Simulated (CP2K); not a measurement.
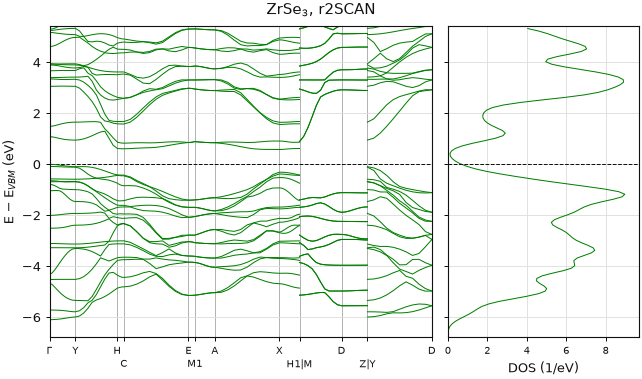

Band structure and density of states. Energies are counted from the top of the valence band. The DOS curve is built from the levels of the k mesh with Gaussians 0.55 eV wide, which also blur the band edges; ripples of that width can come from the mesh.

Calculation on ZrSe3, space group P2_1/m, 8 atoms in the cell; a = 5.41 Å, b = 3.75 Å, c = 9.44 Å, α = 90.00°, β = 97.48°, γ = 90.00°.

CP2K; r2SCAN, POTENTIAL_UZH Zr GTH-SCAN-q12, Se GTH-SCAN-q6; TZVP-MOLOPT-SCAN-GTH basis, no spin polarisation, no spin-orbit coupling, 5×7×3 k mesh.

Question: Read off the fundamental gap and say whether it is direct.

Answer: The bands leave a gap. The gap along this path is 0.58 eV and indirect, from the valence-band top at Γ to the conduction-band bottom at X; the smallest direct gap is 0.89 eV, at X. At C the lowest conduction band lies only 0.03 eV higher. At Y the top valence band lies only 0.09 eV lower.

Question: How many bands meet at the valence-band top?

Answer: The top valence level at Γ is a single band, not degenerate (spin aside). The next level lies only 0.08 eV lower.

The basis of atomic orbitals isn't converged, which shifts gaps and empty levels. Spin-orbit coupling is left out, which matters for Se. LDA, GGA and most meta-GGA functionals understate gaps. In reduced coordinates of the cell that was run, Y is (0, 0, 0.5), H is (−0.471, 0, 0.607), C is (−0.5, 0, 0.5), E is (−0.5, 0.5, 0.5), M1 is (−0.529, 0.5, 0.393), A is (−0.5, 0.5, 0), X is (−0.5, 0, 0), H1 is (−0.529, 0, 0.393), M is (−0.471, 0.5, 0.607), D is (0, 0.5, 0.5) and Z is (0, 0.5, 0).

Timing: the r2SCAN band structure behind this (8 atoms in its input) took 2 min of wall time on 3 MPI ranks of Arm Neoverse V1. Command: `OMP_NUM_THREADS=1 mpirun -n 3 cp2k.psmp -i zrse3_bands.inp -o zrse3_bands.out`. The host was shared, so the time is rough.
